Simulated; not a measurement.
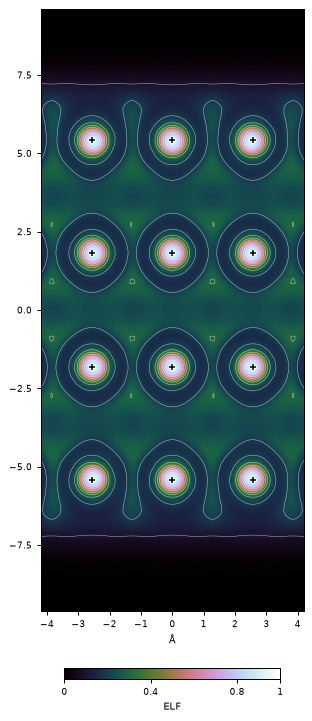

The electron localisation function on a plane through atoms (crosses mark nuclei in the plane).

The calculation used DFT PBE, scalar-relativistic, plane waves, PAW.

Candidates:
A. Cu (slab), a = 2.57 Å, b = 2.57 Å, c = 25.89 Å, α = 90.00°, β = 90.00°, γ = 90.00°. Computed without spin polarisation.
B. Ga$_{2}$O$_{3}$, a = 12.45 Å, b = 3.08 Å, c = 5.88 Å, α = 90.00°, β = 103.70°, γ = 90.00°. Space group C2/m; a cell that goes back to a database of computed crystals (as listed there, or changed since), not necessarily the ambient phase.
C. SnO, a = 3.68 Å, b = 3.68 Å, c = 5.15 Å, α = 90.00°, β = 90.00°, γ = 90.00°. Space group P4/nmm; computed pressure about 5 GPa in this cell.

Which system is this?

Candidate A: Cu on the (100) plane of the calculation cell, a cut from vacuum to vacuum, which holds Cu. Cu–Cu (2.57 Å): the ELF is about 0.25 at the midpoint; no localised pair shows between them.

Cost: 3 timed runs behind this (inputs of 4 to 10 atoms) needed 14 s to 2 min of wall time each, on 1 to 8 threads of Intel Xeon 6975P-C (Granite Rapids). The hosts were shared with other jobs. The program was a development build.
